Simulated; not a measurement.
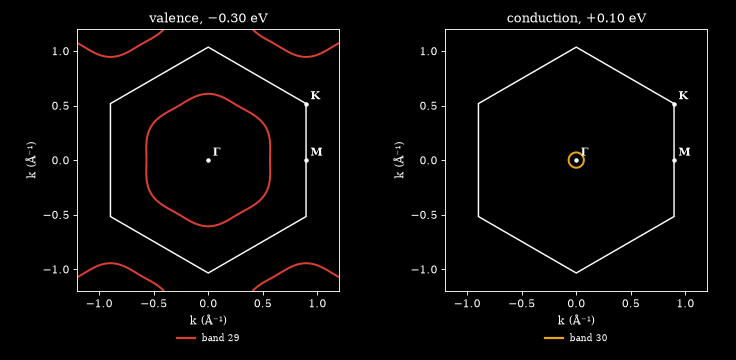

A InSe monolayer (space group of the slab cell P-6m2): constant-energy contours at both band edges (energies from each edge).

Computed with DFT PBE, scalar-relativistic, plane waves, PAW; levels and slopes on a dense k mesh at the converged density. No spin polarisation. k mesh for the levels: 60×60×1. Unrelaxed database geometry. The cell comes from a database of computed structures, not from a measurement.

Masses come from a second pass at points close to the extrema; at the energies drawn a band may no longer be parabolic.

Is the gap direct or indirect, and how large does the calculation make it?

Answer. The gap is indirect, 1.47 eV at this level of theory, which underestimates gaps and can reorder valleys that lie close.

Give the valleys and their effective masses.

Answer. Valence band (extrema up to 0.30 eV from the edge): six equivalent maxima on the K–Γ line, nearly flat in one direction, with mass 2.05 mₑ across. Band 29 forms the valence edge. The surfaces also take in Γ, where this band lies 0.08 eV below its edge, so they needn't be separate pockets.
Conduction band (extrema up to 0.10 eV from the edge): one minimum at Γ, mass 0.18 mₑ in all directions. Band 30 forms the conduction edge.

Spin-orbit coupling, left out here, can change the gap, its kind, the place of the band edges and the masses, since the compound holds In and Se.

Timing: the run behind this (4 atoms in its input) needed 4.1 min (wall time) on one thread of Arm Neoverse V2, with a peak memory of 1.5 GiB. Command: `dft run input.yaml --threads 1 --pin off --max-ram 3072MiB --backend cpu --events-out ev --progress --plain --runs-dir out`. The host was shared with other jobs. The program was a development build.
